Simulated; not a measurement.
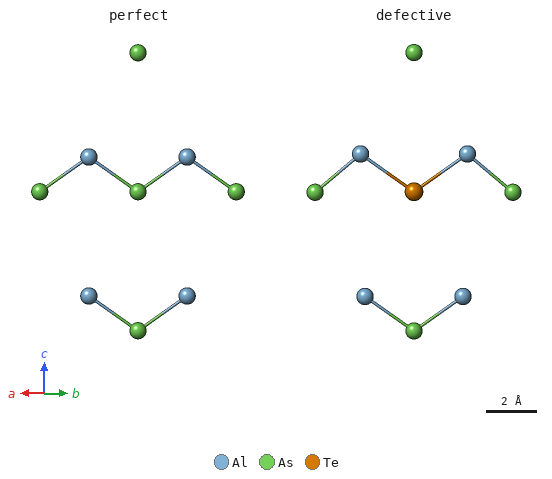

Left: perfect AlAs. Right: the same region with one point defect, after relaxing the atoms in a supercell of 54 sites. Style: ball-and-stick. Shown: the atoms within 6.0 Å of one point, in a slice 3.4 Å thick across the line of sight, along [110].

All numbers below come from DFT, PBE, plane-wave PAW, default files, scalar-relativistic, frozen cores. Set-up: plane-wave cutoff 420 eV; k-point mesh 3 × 3 × 3; occupations fermi dirac; smearing width 0.01 eV; no spin polarisation. A uniform background neutralises the charged cell. The axes drawn are those of the host's conventional cell.

Question: What kind of defect was made?

Answer: An arsenic atom is replaced by tellurium.

The charge state of the cell is +1.

Question: What does the relaxation do around it?

Answer: In the host the As atom has 4 Al at 2.45 Å; the Te atom ends with 4 Al at 2.67 Å. Of the host's atoms, an aluminium atom moves furthest from its site, by 0.21 Å. Relaxing the atoms from the host's sites lowers the energy by 1.06 eV.

Limits of the set-up: the cell is charged, on a uniform background, and energies carry no finite-size correction.

Run time: the run behind this (54 atoms in its input) took 69 s of wall time on 4 threads of AMD EPYC 9R45 (Zen 5), with a peak memory of 7.1 GiB. The command was `dft run input.yaml --threads 4 --pin off --max-ram 8192MiB --backend cpu --events-out ev --progress --plain --runs-dir out`. The machine was shared, and the program was a development build.
